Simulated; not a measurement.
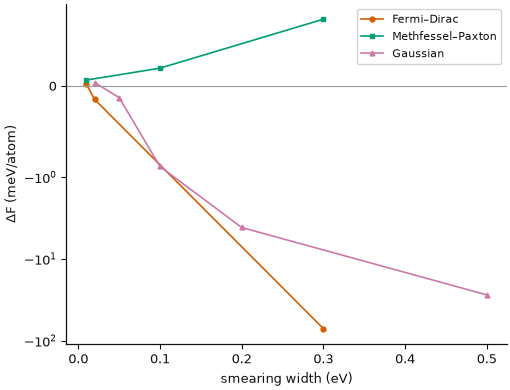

Free energy against smearing width for several smearing schemes.
Ti4O5 (I4/m, 9 atoms in the cell); DFT PBE, scalar-relativistic, plane waves, PAW; cutoff 420 eV, 10×10×10 k-mesh.
ΔF is counted from the tetrahedron result.

How far does each scheme shift the free energy at its largest width?

Fermi–Dirac smearing: −71 meV/atom at 0.3 eV. Methfessel–Paxton smearing: within 1 meV/atom of zero at 0.3 eV. Gaussian smearing: −27 meV/atom at 0.5 eV. Plain smearing lowers the free energy by a term of second order in the width; Methfessel–Paxton and cold smearing are built to cancel that term.

Time and hardware: 12 timed runs behind this (PBE single point) needed 14 to 75 s of wall time each (median 17 s), on 2 threads of Intel Xeon at 2.5 GHz (Skylake/Cascade Lake) or Intel Xeon at 2.7 GHz. Shared hosts; development build.
